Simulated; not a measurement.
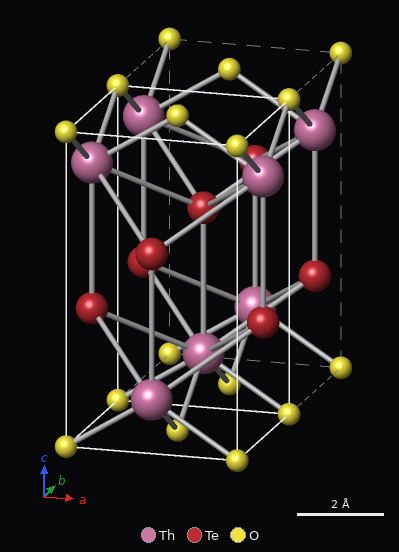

The figure gives a ball-and-stick picture of the atoms, viewed slightly off an axis. One conventional unit cell is drawn solid; the view covers 1×2×1 cells.

ThTeO, space group P4/nmm (No. 129), a = 4.18 Å, b = 4.18 Å, c = 7.64 Å, α = 90.00°, β = 90.00°, γ = 90.00°.

Run with an electronic-structure code, DFT, PAW plane waves, r2SCAN, spin-orbit and these settings: plane-wave cutoff 500 eV, a 6×6×4 grid in reciprocal space, cold smearing of 0.023 eV, no moments seeded, so the run stays non-magnetic, spinor wavefunctions.

Question: Does it come out as a metal, or with a gap?

Answer: A semiconductor at this level, with a gap of 0.30 eV on the k-mesh (the true edges may lie between mesh points, so the gap can be somewhat smaller).

Question: State the hydrostatic pressure.

Answer: The computed pressure is -2.7 GPa (stretched: it would shrink).

Shown is a measured structure from the Crystallography Open Database, scaled to 104.6 % of the listed volume, as it stood before any relaxation. A calculation with the program used it as input.

Run time: the run behind this (6 atoms in its input) took 3.7 min on 2 threads (processor not recorded). The program was a development build.
